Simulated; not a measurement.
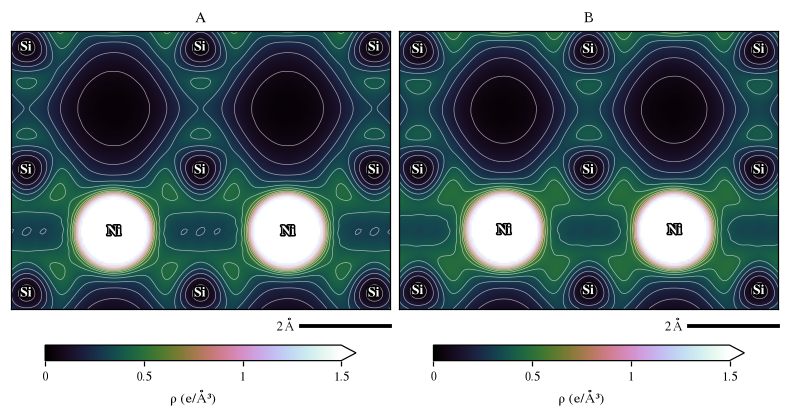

Si2Ni. The valence charge density (pseudo) of two cells that differ in size, on the (11̄0) plane of each (indices in the axes of the calculation cell), at one length scale and on one colour scale; one has 13.1 and the other 13.8 Å³ an atom.

These are results of DFT PBEsol, scalar-relativistic, plane waves, PAW, not measurements.

The larger cell:

```cif
data_structure
_symmetry_space_group_name_H-M 'P 1'
_symmetry_Int_Tables_number 1
_cell_length_a 3.8870
_cell_length_b 3.8870
_cell_length_c 3.8870
_cell_angle_alpha 60.000
_cell_angle_beta 60.000
_cell_angle_gamma 60.000
_cell_volume 41.53
loop_
_atom_site_label
_atom_site_type_symbol
_atom_site_fract_x
_atom_site_fract_y
_atom_site_fract_z
_atom_site_occupancy
Si1 Si 0.25000 0.25000 0.25000 1
Si2 Si 0.75000 0.75000 0.75000 1
Ni1 Ni 0.00000 0.00000 0.00000 1
```

The smaller cell: a = 3.812 Å, b = 3.812 Å, c = 3.812 Å, α = 60.00°, β = 60.00°, γ = 60.00°.

> Which panel shows the smaller cell, and what does the compression change?

Panel B is the smaller cell, by 6 % in volume. From the larger cell to the smaller, the shortest Si–Ni contact goes from 2.38 to 2.33 Å, and the density at its midpoint from 0.45 to 0.48 e/Å³; the pressure goes from −8 to 0.0 GPa.

Run times: of two timed runs behind this (PBEsol single point; inputs of 3 atoms), the shorter took 5.7 s of wall time and the longer 42 s, on one thread of Arm Neoverse V1. Launch command: `dft run input.yaml --threads 1 --pin off --max-ram 2560MiB --backend cpu --events-out ev --progress --plain --runs-dir out`. The hosts were shared, and the program was a development build.
